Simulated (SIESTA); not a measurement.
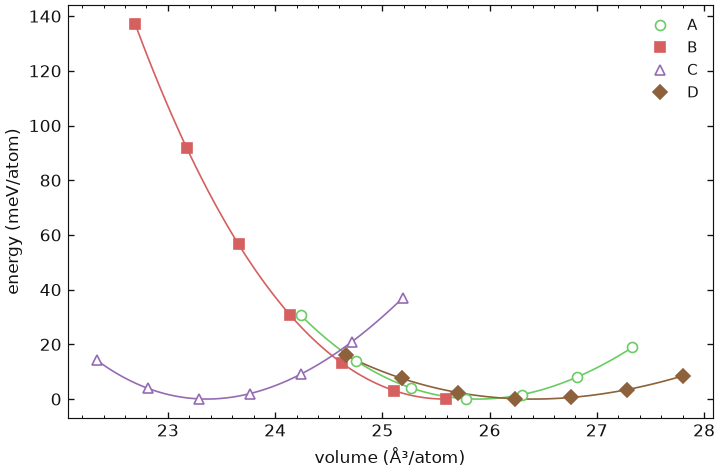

Plotted: energy against volume, with one curve for each compound, for MgBr₂, Te₂Pt, ZrS₂ and ZrSe₂ (all in space group P-3m1 (No. 164)). The labels are replaced by letters.

Method: DFT in numerical atomic orbitals with pseudopotentials, no spin polarisation; energies at scaled volumes of the given cell, shape and fractions fixed, counted from the fit's minimum, third-order Birch-Murnaghan fit (SIESTA 5.4.2). Level: PBEsol.

k mesh 8×8×5; occupations Fermi–Dirac; smearing width 0.05 eV; potentials PseudoDojo 0.4 standard, converted to PSML, two zetas on semicore shells.

Which letter stands for which compound?

A: ZrSe2; B: Te2Pt; C: ZrS2; D: MgBr2.

Limits of the calculation: the fit and the printed pressures may not fully agree, or the minimum may lie near the end of the range (Te2Pt); mulliken charges of long orbitals; short basis over semicore shells (Te2Pt); spin-orbit coupling left out, heavy elements (Te2Pt); the atomic fractions, and in a volume scan the shape, are frozen while scaling, which makes layered, chain and framework solids too stiff.

Cost: 4 timed runs behind this (PBEsol equation of state; inputs of 3 atoms) needed 4.6 to 7.8 min of wall time each, on one thread of various AMD EPYC, Arm Neoverse and Intel Xeon processors. The hosts were shared with other jobs, which can slow a run.
